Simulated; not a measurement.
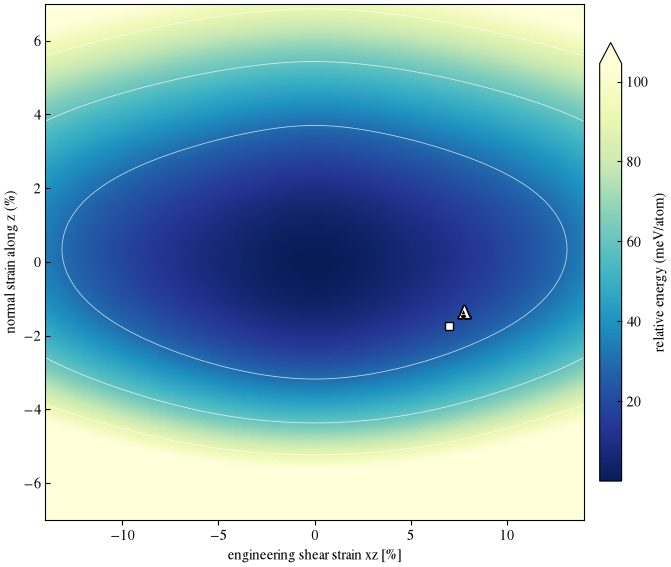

W₃N₄ (Pm-3m, No. 221; 7 atoms in the cell). The energy is mapped over two homogeneous strains (x, y and z along the cube axes). The first coordinate is: engineering shear strain xz; the second: normal strain along z. Nothing is relaxed (symmetry fixes all fractional coordinates). The scan uses a 9 × 9 grid; 45 points were computed and 36 follow by symmetry. Points are written as (first, second). Energies: meV/atom, counted from the lowest grid point. Level of theory: DFT PBEsol, scalar-relativistic, plane waves, PAW. Settings: cutoff 520 eV, k-mesh 10×10×10, gaussian smearing 0.15 eV, no spin polarisation.

In the figure: a smooth colour map with a few white contour lines, one colour for all values above the top of the scale, the point A. Between grid points the surface is interpolated.

Which way does the force act at A, and how strong is it?

A, at (7.0 %, −1.75 %), is not a stationary point. The computed force is 2.8 meV/atom for each 1 % towards smaller values of engineering shear strain xz and 11 meV/atom for each 1 % towards larger values of normal strain along z.

PAW datasets: the set soft_1.

The run behind this (7 atoms in its input) needed 23 min of wall time on 4 threads of Arm Neoverse N1. Command: `dft run input.yaml --threads 4 --pin off --max-ram 8192MiB --backend cpu --events-out ev --progress --plain --runs-dir out`. The host was shared, so the time is rough. The program was a development build.
